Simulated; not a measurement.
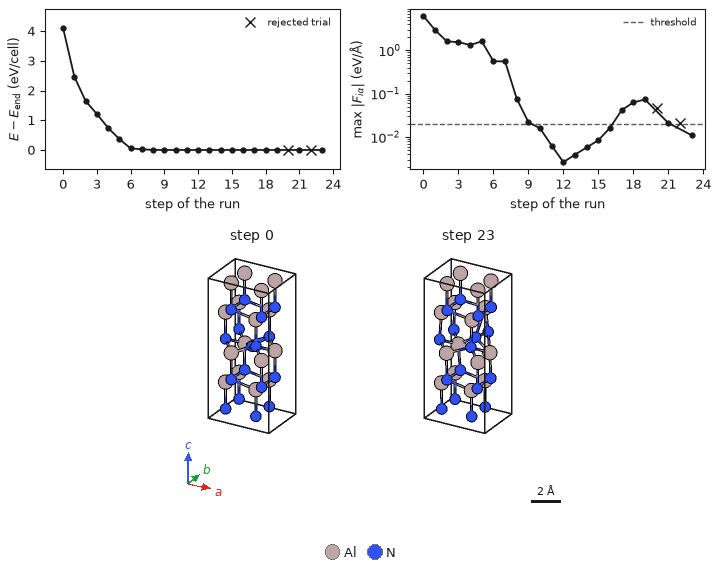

First and last geometry of a relaxation of a defect cell of composition Al16N17, with the history of the run. The picture is a ball-and-stick view of the cell of the calculation (origin shifted), seen slightly off an axis.

Case: N interstitial, charge +0, atoms relaxed.

Theory: DFT PBE, scalar-relativistic, plane waves, PAW. Settings: plane-wave cutoff 420 eV; k-point mesh 2 × 2 × 2; occupations gaussian; smearing width 0.02 eV; collinear spin; atoms relaxed in a fixed cell; force threshold 0.02 eV/Å; at most 60 steps.

### What do the curves and the structures tell?

It converged. After 21 accepted moves (23 points after the start) the energy has fallen by 4.096 eV per cell of the calculation. The largest force component goes from 6.2 to 0.011 eV/Å. The line search rejected the trial steps at points 20, 22 of the run, counted from 0. The forces were under the threshold at step 10 (counted from 0), but the run went on from there. The atom that moves furthest is an N atom (0.92 Å along [1 3 1]). Largest moves by element: N 0.92 Å, Al 0.24 Å. The cell stays as it was. Near-neighbour distances that change, for instance: Al–N 1.891 → 2.822 Å, Al–N 2.886 → 2.187 Å, N–N 1.802 → 2.456 Å, Al–N 1.902 → 2.525 Å. Near contacts open, among them: Al–N (1.89 → 2.82 Å). Bond angles that change, for instance: Al–N–N 66.2° → 103.2°, N–Al–N 154.8° → 119.8°, N–Al–N 155.2° → 123.3°. The program noted that the starting moments weren't kept.

Limits of the set-up: the k-point mesh may be coarse for a cell with partly filled bands; the periodic images lie only 6.3 Å apart, so the values are limited by the cell's size.

Run time: a run of the PBE relaxation behind this (33 atoms in its input) took 6 min (wall time) on 4 threads of Arm Neoverse V1, with a peak memory of 1.3 GiB. Launch command: `dft run input.yaml --threads 4 --pin off --max-ram 8192MiB --backend cpu --events-out ev --progress --plain --runs-dir out`. The host was shared, so the time is rough. The program was a development build.
